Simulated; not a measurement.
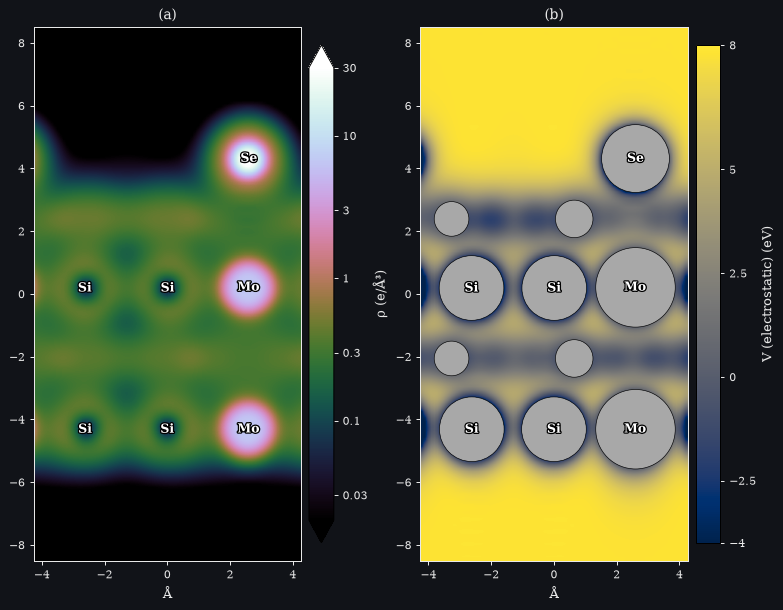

Figure 1: Si$_{8}$Mo$_{4}$Se (slab). (a) valence charge density (pseudo); (b) electrostatic potential (local pseudopotential plus Hartree) felt by an electron on the (110) plane of the calculation cell, a cut from vacuum to vacuum. Grey discs cover the atomic cores in the potential map.

Relaxed with some atoms held in place (force components of up to 1.6 eV/Å remain on those); computed without spin polarisation.

The calculation used an electronic-structure code, DFT PBEsol, scalar-relativistic, plane waves, PAW.

In a PAW calculation such maps are meaningful between the atoms, not at the nuclei.

What do the fields say about this system?

Answer. The plane passes through Si, Mo and Se nuclei. Si–Mo (2.60 Å): the density is about 0.42 e/Å³ at the midpoint. Si–Si (2.64 Å): ρ at the midpoint is about 0.32 e/Å³. The density dies away to nearly zero in the vacuum. Outside the cores the potential energy rises away from the atoms and is highest in the vacuum; its zero is arbitrary.

The PBEsol relaxation behind this (13 atoms in its input) took 14 min (wall time) on one thread of Intel Xeon Platinum 8375C (Ice Lake), with a peak memory of 0.99 GiB. The host was shared, so the time is rough. The program was a development build.
